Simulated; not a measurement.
**Molecular dynamics, with input and output: KZnF₃**

The run: molecular dynamics of KZnF₃ (5 atoms in the cell). Method and program: DFT PBE, scalar-relativistic, plane waves, PAW, no spin polarisation.

The structure derives from a Materials Project entry. It belongs to a series of runs on one base structure; here: input drawn at random. Figures and captions count atoms from 1; the log counts them from 0 in places.

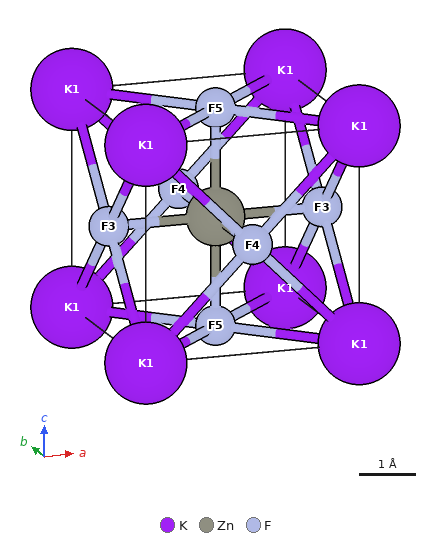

Figure 1. The starting structure (ball-and-stick view of the cell of the calculation, seen slightly off an axis; atoms are numbered from 1 in the order of the input).

### The input
```yaml
crystal:
  lattice:
    - [4.04741679, 0.0, 0.0]
    - [0.0, 4.04741679, 0.0]
    - [0.0, 0.0, 4.04741679]
  atoms:
    - { symbol: K, position: [0.0, 0.0, 0.0] }
    - { symbol: Zn, position: [0.5, 0.5, 0.5] }
    - { symbol: F, position: [0.0, 0.5, 0.5] }
    - { symbol: F, position: [0.5, 0.0, 0.5] }
    - { symbol: F, position: [0.5, 0.5, 0.0] }
basis:
  ecutwfc: 420
kpoints:
  mp_grid: { grid: [2, 2, 2], shift: [0.25, 0.25, 0.25] }
hamiltonian:
  xc: pbe
scf:
  occupations: { method: gaussian, width: 0.1 }
output:
  forces: true
  stress: true
  eigenvalues: true
md:
  timestep: 2.0
  n_steps: 3
  ensemble: nve
  temperature: 1200
  initial_velocities: maxwell_boltzmann
  seed: 28
```

Command:
```bash
dft run input.yaml --threads 1 --pin off --max-ram 1331MiB --backend cpu --events-out ev --progress --plain --runs-dir out
```

### What the program printed
```
Warning: md: disabling space-group detection — thermal motion breaks the input geometry's symmetry, so the full k-mesh is solved, and no spatial operation symmetrises the density
Warning: output.stress: scf.convergence.dr2_threshold = 1e-7 eV (the SCF's general default) is looser than the 5e-10 eV advised for a printed stress (1e-10 eV for each atom of the cell: 5). What an SCF threshold leaves in a stress goes as its square root, and in the free energy as the threshold itself, and one threshold admits the most on a small cell: of the crystals measured, under no hybrid functional and no lock of the moments, on runs that ended without the residual-converged pass, on stresses that held no estimate of that error, the worst erred by over 100 MPa in a component at 1e-7 eV an atom and by under 5 at 1e-10. Set scf.convergence.dr2_threshold to 5e-10 eV or tighter. The threshold is an SCF's pass mark: one that does not reach it within its budget of iterations ends unconverged, or closes short of it on a stop that the run arms, and scf.convergence.dr2_threshold's page says what that costs each kind of run
Engine: dft, x86_64-unknown-linux-gnu
Pseudopotentials: kind: paw
Pseudopotential: K, paw, valence charge 9, recommended cutoff 420 eV (normal), K.paw
Pseudopotential: Zn, paw, valence charge 12, recommended cutoff 420 eV (normal), Zn.paw
Pseudopotential: F, paw, valence charge 7, recommended cutoff 420 eV (normal), F.paw
Functional definition: PBE
  parameter kappa = 0.804
  parameter beta = 0.06672455060314922
  exchange = pbe_x(kappa = kappa, mu = beta*pi^2/3)
  correlation = pbe_c(beta = beta)
Crystal: 5 atoms, lattice volume = 66.303 Å³
Basis set: ecut = 420 eV, 1309 PW (Γ), exchange–correlation on 60×60×60 points (8 copies of the dense FFT grid, shifted against one another)
Bands: 26, of which v1, the nominal top of the filled ones, is band 21 counted from 1 (20 counted from 0)
Symmetry: 1 space group operations
k-points: 8
Non-local potential: K, projectors of the file, l = 0: 3, l = 1: 2, l = 2: 2
Non-local potential: Zn, projectors of the file, l = 0: 2, l = 1: 2, l = 2: 3, l = 3: 1
Non-local potential: F, projectors of the file, l = 0: 2, l = 1: 2, l = 2: 1
PAW form: soft (Blöchl's): semilocal exchange-correlation on the pseudo side does not see the compensation charge
PAW one-centre angular grid: K, 110 points (default); XC on 64 Gauss nodes
PAW one-centre angular grid: Zn, 590 points (default); XC on 64 Gauss nodes
PAW one-centre angular grid: F, 110 points (default); XC on 64 Gauss nodes
Initial density: superposition of atomic densities (neutral atoms: chi_scale 0, normalization atom), corrected by the library's trained network
Initial wavefunctions: pseudopotential atomic-orbital guess
Functional: x = pbe(κ = 0.804, μ = 0.2195149727645171), c = pbe(β = 0.06672455060314922)
SCF iter   1: F=—  HF=-7286.252827 eV  |F-HF|=—  |Δ(HF+E_count)|=         —  Δρ=6.04e-4  dr2=1.14e-4  ethr=1.77e-3  ⟨swp⟩=5.2  Hψ=903  notcnv=0
preconditioner: auto → Resta (q_TF=auto, 2.528 Å⁻¹)  ε∞=3.9  [insulator: Δε(μ)=5.028 eV  Ē_g=17.284 eV  σ=0.100 eV  W_gap=1.00  n_scr=18 (ndim 8)  ℏωp=29.6 eV  f_vac=0.047  D(μ)=0.00/eV (n_scr^D=0)  ε∞_Penn≈3.9]
SCF iter   2: F=—  HF=-7286.253608 eV  |F-HF|=—  |Δ(HF+E_count)|=   7.81e-4  Δρ=3.54e-4  dr2=5.71e-5  ethr=2.72e-7  ⟨swp⟩=2.5  Hψ=475  notcnv=0  defer=1
SCF iter   3: F=—  HF=-7286.253911 eV  |F-HF|=—  |Δ(HF+E_count)|=   3.03e-4  Δρ=2.37e-4  dr2=1.97e-5  ethr=1.36e-7  ⟨swp⟩=2.0  Hψ=360  notcnv=0  defer=1
SCF iter   4: F=—  HF=-7286.253918 eV  |F-HF|=—  |Δ(HF+E_count)|=   6.96e-6  Δρ=6.04e-5  dr2=2.47e-6  ethr=4.69e-8  ⟨swp⟩=2.1  Hψ=317  notcnv=0  defer=1
SCF iter   5: F=—  HF=-7286.253920 eV  |F-HF|=—  |Δ(HF+E_count)|=   1.76e-6  Δρ=3.20e-5  dr2=5.52e-7  ethr=5.89e-9  ⟨swp⟩=2.0  Hψ=333  notcnv=0  defer=1
SCF iter   6: F=—  HF=-7286.253920 eV  |F-HF|=—  |Δ(HF+E_count)|=   5.77e-8  Δρ=2.29e-5  dr2=1.79e-7  ethr=1.31e-9  ⟨swp⟩=2.0  Hψ=312  notcnv=0  defer=1
SCF iter   7: F=-7286.253920 eV  HF=-7286.253920 eV  |F-HF|=2.00e-9  |Δ(HF+E_count)|=   2.51e-8  Δρ=4.34e-6  dr2=1.07e-8  ethr=2.38e-10  ⟨swp⟩=7.4  Hψ=840  notcnv=0
SCF 1 converged in 7 iterations: F = -7286.253920 eV  dr2 = 1.07e-8
  greatest PAW one-centre occupation: 0.994 electrons in one spin orbital (limit 2), on the Zn atom at site 1 (counted from 0), in its partial waves of l = 2
md step     0: t =     0.00 fs  T =  1200.0 K  F+E_penalty+E_count = -7286.25391967 eV  E_kin = 0.620448 eV  conserved = -7285.63347167 eV  P_inst = 5.9737 GPa  (7 SCF iters)
Initial density: handed on by an earlier stage of this run
Initial wavefunctions: those handed on with the density
iter 1 solved again at ethr=9.64e-6 eV; its pass at ethr=3.10e-3 eV (dr2=4.05e-3 eV) is discarded
SCF iter   1: F=—  HF=-7286.246740 eV  |F-HF|=—  |Δ(HF+E_count)|=         —  Δρ=4.53e-3  dr2=4.22e-3  ethr=9.64e-6  ⟨swp⟩=1.1  Hψ=881  notcnv=0
preconditioner: auto → Resta (q_TF=auto, 2.528 Å⁻¹)  ε∞=3.9  [insulator: Δε(μ)=5.032 eV  Ē_g=17.286 eV  σ=0.100 eV  W_gap=1.00  n_scr=18 (ndim 8)  ℏωp=29.6 eV  f_vac=0.046  D(μ)=0.00/eV (n_scr^D=0)  ε∞_Penn≈3.9]
SCF iter   2: F=—  HF=-7286.245869 eV  |F-HF|=—  |Δ(HF+E_count)|=   8.71e-4  Δρ=2.25e-3  dr2=9.59e-4  ethr=9.64e-6  ⟨swp⟩=2.1  Hψ=242  notcnv=0
SCF iter   3: F=—  HF=-7286.245751 eV  |F-HF|=—  |Δ(HF+E_count)|=   1.18e-4  Δρ=2.47e-4  dr2=2.13e-5  ethr=2.28e-6  ⟨swp⟩=2.0  Hψ=342  notcnv=0
SCF iter   4: F=—  HF=-7286.245932 eV  |F-HF|=—  |Δ(HF+E_count)|=   1.81e-4  Δρ=1.14e-4  dr2=5.56e-6  ethr=5.07e-8  ⟨swp⟩=2.0  Hψ=362  notcnv=0
SCF iter   5: F=—  HF=-7286.245931 eV  |F-HF|=—  |Δ(HF+E_count)|=   9.87e-7  Δρ=4.92e-5  dr2=1.01e-6  ethr=1.32e-8  ⟨swp⟩=2.0  Hψ=363  notcnv=0
SCF iter   6: F=—  HF=-7286.245930 eV  |F-HF|=—  |Δ(HF+E_count)|=   8.97e-8  Δρ=1.68e-5  dr2=1.39e-7  ethr=2.40e-9  ⟨swp⟩=2.0  Hψ=319  notcnv=0
SCF iter   7: F=-7286.245930 eV  HF=-7286.245931 eV  |F-HF|=1.67e-8  |Δ(HF+E_count)|=   4.88e-8  Δρ=7.02e-6  dr2=2.02e-8  ethr=2.38e-10  ⟨swp⟩=4.8  Hψ=738  notcnv=0
SCF 2 converged in 7 iterations: F = -7286.245930 eV  dr2 = 2.02e-8
md step     1: t =     2.00 fs  T =  1184.6 K  F+E_penalty+E_count = -7286.24593049 eV  E_kin = 0.612484 eV  conserved = -7285.63344642 eV  P_inst = 6.0437 GPa  (7 SCF iters)
iter 1 solved again at ethr=9.52e-6 eV; its pass at ethr=3.10e-3 eV (dr2=4.00e-3 eV) is discarded
SCF iter   1: F=—  HF=-7286.223290 eV  |F-HF|=—  |Δ(HF+E_count)|=         —  Δρ=4.45e-3  dr2=4.13e-3  ethr=9.52e-6  ⟨swp⟩=1.1  Hψ=889  notcnv=0
preconditioner: auto → Resta (q_TF=auto, 2.528 Å⁻¹)  ε∞=3.9  [insulator: Δε(μ)=5.022 eV  Ē_g=17.280 eV  σ=0.100 eV  W_gap=1.00  n_scr=18 (ndim 8)  ℏωp=29.6 eV  f_vac=0.048  D(μ)=0.00/eV (n_scr^D=0)  ε∞_Penn≈3.9]
SCF iter   2: F=—  HF=-7286.222428 eV  |F-HF|=—  |Δ(HF+E_count)|=   8.62e-4  Δρ=2.21e-3  dr2=9.36e-4  ethr=9.52e-6  ⟨swp⟩=2.1  Hψ=242  notcnv=0
SCF iter   3: F=—  HF=-7286.222306 eV  |F-HF|=—  |Δ(HF+E_count)|=   1.22e-4  Δρ=2.45e-4  dr2=2.14e-5  ethr=2.23e-6  ⟨swp⟩=2.0  Hψ=342  notcnv=0
SCF iter   4: F=—  HF=-7286.222459 eV  |F-HF|=—  |Δ(HF+E_count)|=   1.53e-4  Δρ=1.14e-4  dr2=5.40e-6  ethr=5.09e-8  ⟨swp⟩=2.0  Hψ=364  notcnv=0
SCF iter   5: F=—  HF=-7286.222458 eV  |F-HF|=—  |Δ(HF+E_count)|=   1.27e-6  Δρ=4.66e-5  dr2=9.22e-7  ethr=1.29e-8  ⟨swp⟩=2.0  Hψ=353  notcnv=0
SCF iter   6: F=—  HF=-7286.222458 eV  |F-HF|=—  |Δ(HF+E_count)|=   2.55e-8  Δρ=1.68e-5  dr2=1.39e-7  ethr=2.20e-9  ⟨swp⟩=2.0  Hψ=319  notcnv=0
SCF iter   7: F=-7286.222458 eV  HF=-7286.222458 eV  |F-HF|=1.90e-8  |Δ(HF+E_count)|=   5.08e-8  Δρ=7.97e-6  dr2=2.63e-8  ethr=2.38e-10  ⟨swp⟩=4.8  Hψ=751  notcnv=0
SCF 3 converged in 7 iterations: F = -7286.222458 eV  dr2 = 2.63e-8
md step     2: t =     4.00 fs  T =  1139.4 K  F+E_penalty+E_count = -7286.22245771 eV  E_kin = 0.589093 eV  conserved = -7285.63336503 eV  P_inst = 6.2480 GPa  (7 SCF iters)
iter 1 solved again at ethr=9.11e-6 eV; its pass at ethr=3.10e-3 eV (dr2=3.83e-3 eV) is discarded
SCF iter   1: F=—  HF=-7286.185944 eV  |F-HF|=—  |Δ(HF+E_count)|=         —  Δρ=4.29e-3  dr2=3.94e-3  ethr=9.11e-6  ⟨swp⟩=1.1  Hψ=880  notcnv=0
preconditioner: auto → Resta (q_TF=auto, 2.528 Å⁻¹)  ε∞=3.9  [insulator: Δε(μ)=5.006 eV  Ē_g=17.273 eV  σ=0.100 eV  W_gap=1.00  n_scr=18 (ndim 8)  ℏωp=29.6 eV  f_vac=0.050  D(μ)=0.00/eV (n_scr^D=0)  ε∞_Penn≈3.9]
SCF iter   2: F=—  HF=-7286.185104 eV  |F-HF|=—  |Δ(HF+E_count)|=   8.41e-4  Δρ=2.12e-3  dr2=8.91e-4  ethr=9.11e-6  ⟨swp⟩=2.1  Hψ=241  notcnv=0
SCF iter   3: F=—  HF=-7286.184982 eV  |F-HF|=—  |Δ(HF+E_count)|=   1.21e-4  Δρ=2.61e-4  dr2=2.45e-5  ethr=2.12e-6  ⟨swp⟩=2.0  Hψ=343  notcnv=0
SCF iter   4: F=—  HF=-7286.185066 eV  |F-HF|=—  |Δ(HF+E_count)|=   8.39e-5  Δρ=1.52e-4  dr2=9.69e-6  ethr=5.83e-8  ⟨swp⟩=2.0  Hψ=367  notcnv=0
SCF iter   5: F=—  HF=-7286.185064 eV  |F-HF|=—  |Δ(HF+E_count)|=   1.98e-6  Δρ=4.09e-5  dr2=7.94e-7  ethr=2.31e-8  ⟨swp⟩=2.0  Hψ=364  notcnv=0
SCF iter   6: F=—  HF=-7286.185065 eV  |F-HF|=—  |Δ(HF+E_count)|=   2.50e-7  Δρ=1.85e-5  dr2=1.45e-7  ethr=2.38e-10  ⟨swp⟩=5.1  Hψ=882  notcnv=0
SCF iter   7: F=-7286.185065 eV  HF=-7286.185065 eV  |F-HF|=6.99e-9  |Δ(HF+E_count)|=   1.51e-8  Δρ=6.50e-6  dr2=1.70e-8  ethr=2.38e-10  ⟨swp⟩=4.0  Hψ=688  notcnv=0
SCF 4 converged in 7 iterations: F = -7286.185065 eV  dr2 = 1.70e-8
md step     3: t =     6.00 fs  T =  1067.3 K  F+E_penalty+E_count = -7286.18506451 eV  E_kin = 0.551852 eV  conserved = -7285.63321241 eV  P_inst = 6.5674 GPa  (7 SCF iters)
```

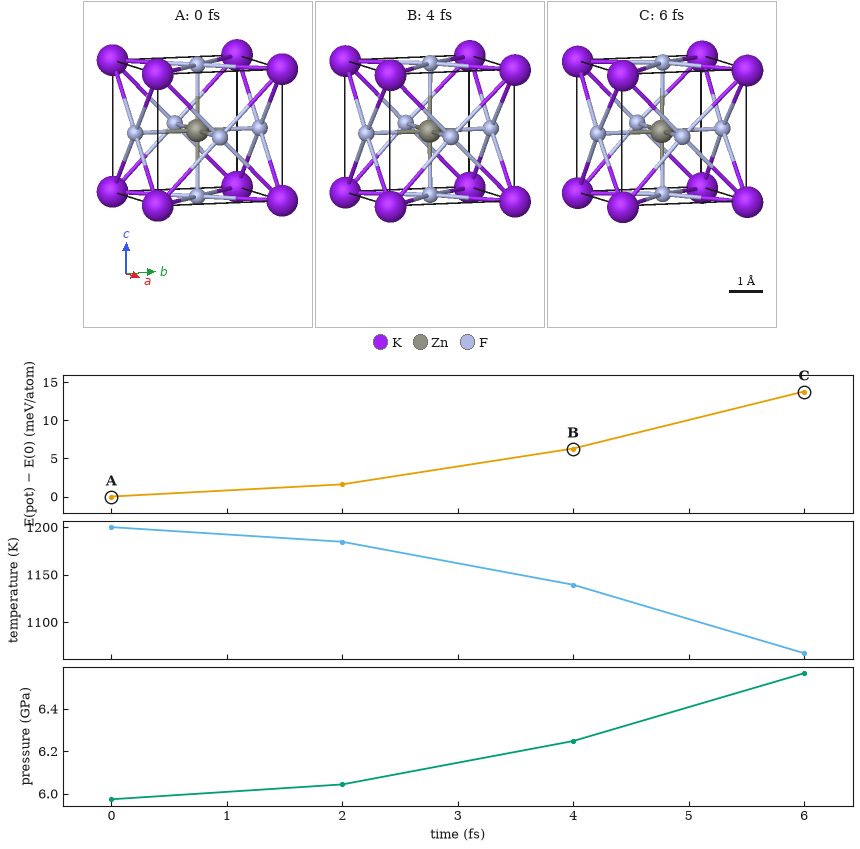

Figure 2. Frames of the molecular dynamics (ball-and-stick, simulation cell, seen slightly off an axis) above the curves, on which the letters mark them. The trajectory kept here has 4 frames over 6 fs. The temperature starts at 1200 K, ranges from 1067 to 1200 K and averages 1103 K over the second half. The potential energy ends 13.8 meV/atom above its first value. The conserved quantity stays within 0.052 meV/atom. With the common drift removed, the root-mean-square displacement is 0.06 Å.

```
SCF converged after 7 iterations
Free energy (F): -7286.185065 eV
Harris-Foulkes:  -7286.185065 eV  (|F-HF|=6.99e-9)
Internal energy: -7286.185065 eV  (E = F + TS)
E sigma→0 (E₀):  -7286.185065 eV
Fermi energy:    6.460359 eV
--- Per-component energies (eV) ---
  E_band       = -148.399772
  E_kinetic    = 1007.367135
  E_local      = -4060.767712  (includes V_loc(G=0)·N_el)
  E_nonlocal   = 858.013055
  E_hartree    = 1605.182915
  E_xc         = -511.366277
  E_vxc        = -523.391480  (∫ρ·V_xc dr)
  E_paw        = -3220.902522  (= ΣΔE_a)
  E_vpaw       = -639.992063  (= ΣTr[D̂ρ^β])
  E_aug_tail   = 0.005809  (compensation charges beyond the density's cutoff)
  E_ewald      = -2963.717468
  E_smearing   = -0.000000  (= −TS)
  E_closure    = 0.000000  (closes the sum)
  Σ components = -7286.185065   (vs F -7286.185065, Δ=0.00e0)
--- Forces (eV/Å), atoms counted from 1 ---
  atom   1  K      0.04285160    -0.09405231     0.08087269
  atom   2  Zn    -0.20910671    -0.30221275     0.74164856
  atom   3  F      0.30966672     0.01651444     0.08934966
  atom   4  F     -0.04682700     0.48170125     0.15256811
  atom   5  F     -0.09655822    -0.10192915    -1.06455958
  max |Σ_I F_I| component: 1.21e-4 eV/Å
--- Stress (GPa, compression-positive) ---
        4.837721      -0.131637      -0.038078
       -0.131638       5.253081      -0.076482
       -0.038078      -0.076483       6.277704
  P = ⅓ Tr σ = 5.4562 GPa (54.562 kbar)
--- Band table (eV; the first three rows and the last of 8) ---
  k-point 0: bands = ["-22.7936", "-17.2976", "-16.7565", "-16.7304", "-6.2968", "-6.2932", "-6.2539", "-0.2969", "-0.1871", "-0.1634", "0.6179", "0.6359", "0.6989", "1.4890", "1.5543", "2.1110", "2.2015", "2.2283", "2.2961", "2.6408", "2.6825", "8.9633", "13.3677", "13.3969", "14.0632", "15.2821"]
  k-point 1: bands = ["-22.7789", "-17.1787", "-16.8608", "-16.7260", "-6.3086", "-6.2791", "-6.2409", "-1.1803", "-0.1535", "-0.1397", "0.2723", "0.3342", "0.6839", "1.5649", "1.6778", "2.1015", "2.1241", "2.4450", "2.4620", "2.6158", "3.1387", "10.5652", "13.2447", "14.0079", "15.0128", "15.3313"]
  k-point 2: bands = ["-22.7789", "-17.1875", "-16.8378", "-16.7398", "-6.3106", "-6.2777", "-6.2410", "-1.1485", "-0.2202", "-0.1243", "0.2825", "0.3495", "0.6454", "1.5683", "1.7109", "2.0765", "2.1300", "2.4563", "2.4684", "2.6161", "3.1341", "10.5768", "13.2480", "14.0123", "15.0350", "15.3010"]
  k-point 7: bands = ["-22.7584", "-16.9649", "-16.8593", "-16.8365", "-6.4129", "-6.4078", "-6.3628", "-1.6930", "-0.9516", "-0.9153", "-0.0608", "0.0046", "0.0279", "2.2506", "2.3238", "2.3340", "2.5770", "2.5923", "2.6901", "3.8995", "3.9409", "12.1880", "13.2723", "13.3151", "15.0676", "15.8494"]
--- MD trajectory: 3 steps, t = 0.0 → 6.0 fs ---
  final state: T = 1067.3 K   F+E_penalty+E_count = -7286.18506451 eV   E_kin = 0.551852 eV
  conserved energy: peak-to-peak 2.593e-4 eV (5.185e-5 eV/atom) over 6.0 fs
```

### File md.tsv
```
# step	time_fs	lagrangian_ev	e_kin_ev	conserved_ev	temperature_k	n_scf	instantaneous_pressure_gpa	pulay_correction_pressure_gpa	volume_ang3	basis_selection	selection_volumetric_strain	selection_max_deviatoric_strain	pulay_correction_read	pulay_correction_kernel_widenings	a_ang	b_ang	c_ang	alpha_deg	beta_deg	gamma_deg	quantum_kinetic_energy_ev	gyration_radius_ang	target_temperature_k	e_deformation_potential
0	0.000000	-7.2862539197e3	6.2044799487e-1	-7.2856334717e3	1200.0000	7	5.9736871737e0	6.1406811882e-1	nan	nan	nan	nan	nan	nan	nan	nan	nan	nan	nan	nan	nan	nan	nan	0.0000000000e0
1	2.000000	-7.2862459305e3	6.1248407039e-1	-7.2856334464e3	1184.5971	7	6.0436584462e0	6.1319268703e-1	nan	nan	nan	nan	nan	nan	nan	nan	nan	nan	nan	nan	nan	nan	nan	0.0000000000e0
2	4.000000	-7.2862224577e3	5.8909268370e-1	-7.2856333650e3	1139.3561	7	6.2480254789e0	6.1081042765e-1	nan	nan	nan	nan	nan	nan	nan	nan	nan	nan	nan	nan	nan	nan	nan	0.0000000000e0
3	6.000000	-7.2861850645e3	5.5185209618e-1	-7.2856332124e3	1067.3296	7	6.5674347575e0	6.0761068152e-1	nan	nan	nan	nan	nan	nan	nan	nan	nan	nan	nan	nan	nan	nan	nan	0.0000000000e0
```

### Trajectory as extended XYZ (Å, eV, eV/Å), 4 frames, from step=0 to step=3
```
5
Lattice="4.0474 0.0000 0.0000 0.0000 4.0474 0.0000 0.0000 0.0000 4.0474" Properties=species:S:1:pos:R:3:forces:R:3 step=0 time_fs=0.0 energy=-7286.25392 temperature=1200.0 pressure_GPa=5.97
K     0.0000    0.0000    0.0000    0.0000   0.0000   0.0000
Zn    2.0237    2.0237    2.0237    0.0000   0.0000   0.0000
F     0.0000    2.0237    2.0237    0.0000   0.0000   0.0000
F     2.0237    0.0000    2.0237    0.0000   0.0000   0.0000
F     2.0237    2.0237    0.0000    0.0000   0.0000   0.0000
5
Lattice="4.0474 0.0000 0.0000 0.0000 4.0474 0.0000 0.0000 0.0000 4.0474" Properties=species:S:1:pos:R:3:forces:R:3 step=1 time_fs=2.0 energy=-7286.24593 temperature=1184.6 pressure_GPa=6.04
K    -0.0054    0.0122   -0.0109    0.0144  -0.0304   0.0260
Zn    2.0260    2.0239    2.0187   -0.0714  -0.1013   0.2386
F    -0.0065    2.0055    2.0353    0.1074   0.0038   0.0328
F     2.0222   -0.0158    2.0226   -0.0161   0.1634   0.0523
F     2.0347    2.0319    0.0292   -0.0344  -0.0355  -0.3498
5
Lattice="4.0474 0.0000 0.0000 0.0000 4.0474 0.0000 0.0000 0.0000 4.0474" Properties=species:S:1:pos:R:3:forces:R:3 step=2 time_fs=4.0 energy=-7286.22246 temperature=1139.4 pressure_GPa=6.25
K    -0.0107    0.0244   -0.0218    0.0287  -0.0616   0.0527
Zn    2.0283    2.0241    2.0138   -0.1415  -0.2023   0.4845
F    -0.0128    1.9874    2.0470    0.2116   0.0089   0.0634
F     2.0207   -0.0313    2.0217   -0.0318   0.3249   0.1035
F     2.0456    2.0400    0.0578   -0.0671  -0.0698  -0.7043
5
Lattice="4.0474 0.0000 0.0000 0.0000 4.0474 0.0000 0.0000 0.0000 4.0474" Properties=species:S:1:pos:R:3:forces:R:3 step=3 time_fs=6.0 energy=-7286.18506 temperature=1067.3 pressure_GPa=6.57
K    -0.0160    0.0365   -0.0326    0.0429  -0.0941   0.0809
Zn    2.0305    2.0241    2.0092   -0.2091  -0.3022   0.7416
F    -0.0186    1.9692    2.0588    0.3097   0.0165   0.0893
F     2.0192   -0.0462    2.0209   -0.0468   0.4817   0.1526
F     2.0564    2.0479    0.0849   -0.0966  -0.1019  -1.0646
```

### Results in brief

```json
{"quantity": "outcome", "value": "finished"}
{"quantity": "mean temperature over the second half", "value": "1103 K"}
{"quantity": "trajectory", "value": "3 steps, 6 fs"}
{"quantity": "ensemble", "value": "nve"}
{"quantity": "temperature in the input", "value": "1200 K"}
{"quantity": "time step", "value": "2.0 fs"}
{"quantity": "space group of the start (tolerance 0.01 Å)", "value": "Pm-3m (221)"}
{"quantity": "electrons treated", "value": "42"}
{"quantity": "potential energy (free energy of the electrons) (last step)", "value": "−7286.1851 eV"}
{"quantity": "Fermi energy (last step)", "value": "6.460 eV"}
{"quantity": "gap on the k-point mesh (last step)", "value": "5.01 eV"}
{"quantity": "pressure (without the kinetic term) (last step)", "value": "5.46 GPa"}
{"quantity": "largest force (length of the vector) (last step)", "value": "1.074 eV/Å"}
{"quantity": "hardware", "value": "1 thread of an x86-64 CPU, shared host"}
{"quantity": "wall time", "value": "15 s"}
{"quantity": "peak memory", "value": "0.34 GiB"}
```

### Remarks

The k-point mesh is coarse (a preliminary or cheap run), so energies and forces are approximate. The program warns: the SCF threshold is looser than advised for the printed stress. So short a trajectory is not equilibrated.
